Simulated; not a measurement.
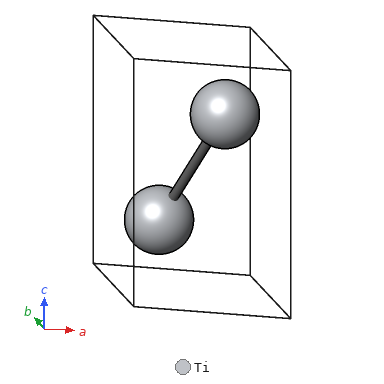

System: Ti, space group P6_3/mmc (No. 194). The picture shows the cell.

Starting cell:
```yaml
crystal:
  lattice:
    - [2.93846, 0.00000, 0.00000]
    - [-1.46923, 2.54478, 0.00000]
    - [0.00000, 0.00000, 4.65063]
  atoms:
    - { symbol: Ti, position: [0.33333, 0.66667, 0.25000] }
    - { symbol: Ti, position: [0.66667, 0.33333, 0.75000] }
```

Calculation: biaxial strain in the xy plane and strain along z of a crystal, fractional coordinates fixed, by plane-wave density functional theory with PAW datasets, free energies less that of the undisturbed cell. Level: PBE, no spin polarisation.

wave cutoff 420 eV; k mesh 24×24×14; occupations Gaussian; smearing width 0.15 eV; k shift (0, 0, 0) (mesh steps); start relaxed.

Predict the map of the energy change over strain zz and strain xx = yy. The grid: strain zz −0.08, −0.04, 0, 0.04, 0.08 ; strain xx = yy −0.08, −0.04, 0, 0.04, 0.08.

At the origin the energy is lower than all eight neighbouring grid points, so a minimum lies at or close to the given structure. The energy change is least, 0 meV/atom, at strain zz of 0 and strain xx = yy of 0, and largest, 431 meV/atom, at strain zz of −0.08 and strain xx = yy of −0.08. Near the origin the softest direction lies along strain zz, turned by about 22° so that strain xx = yy takes the opposite sign; the curvature across the valley is 4.5 times that along it.

Energy change (meV/atom); rows strain xx = yy, columns strain zz:
```
       -0.08  -0.04    0  0.04  0.08
-0.08    431    296  209   161   143
-0.04    190     98   49    37    53
    0     75     18    0    15    57
 0.04     57     32   41    78   139
 0.08    113    117  149   206   283
```

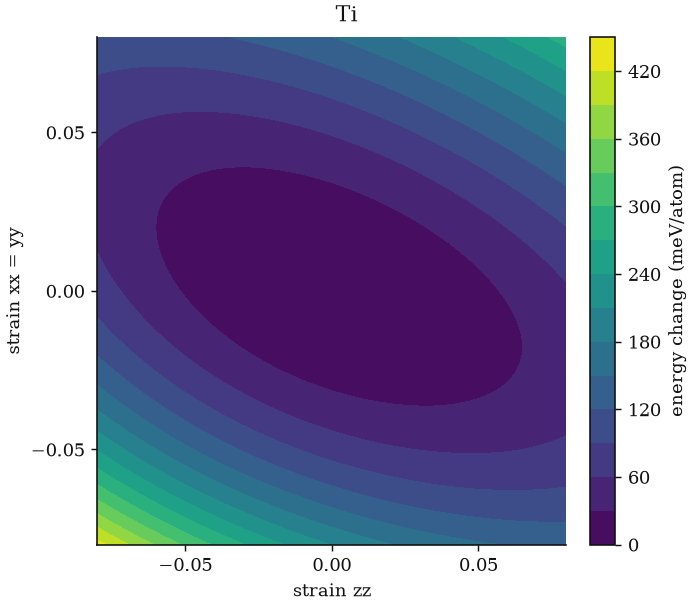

Timing: 25 of the runs behind this (PBE single point; inputs of 2 atoms) needed 3.7 to 17 s of wall time each (median 4.9 s), on 1 to 2 threads of Arm Neoverse V1 or Arm Neoverse V2. Launch command of the longest: `dft run input.yaml --threads 1 --pin off --max-ram 2560MiB --backend cpu --events-out ev --progress --plain --runs-dir out`. The hosts were shared, so the times are rough. The program was a development build.
